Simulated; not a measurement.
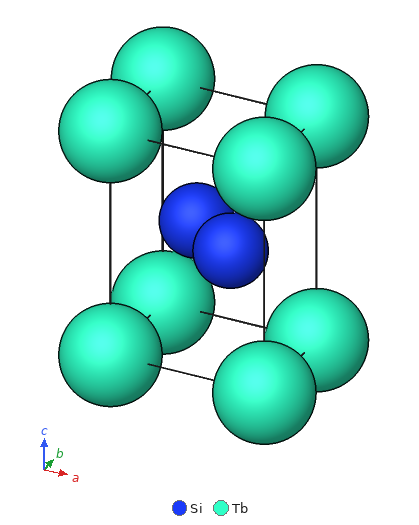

Shown here is a spheres-only view of the crystal, taken slightly off an axis. Thin lines show the conventional unit cell, with boundary atoms drawn in all their periodic places.

The lattice constants are a = 3.82 Å, b = 3.82 Å, c = 4.12 Å, α = 90.00°, β = 90.00°, γ = 120.00°.

### What composition does the cell have?

TbSi$_{2}$. The cell holds 1 Tb, 2 Si, counting shared atoms by their share.

### Identify the space group.

P6/mmm (No. 191), with Si on 2d and Tb on 1a.

### What is the name of this structure type?

AlB₂ type.

The geometry is that of a structure as deposited in the Crystallography Open Database, scaled to 98.3 % of the listed volume, without relaxation. The program was used for an electronic-structure calculation on it.

At this level of theory the cell isn't at rest (compressed, at 14 GPa), so its distances can differ from those at equilibrium, the more so the softer the solid.

The run behind this (6 atoms in its input) needed 3.2 min (wall time) on one thread (processor not recorded). The program was a development build.
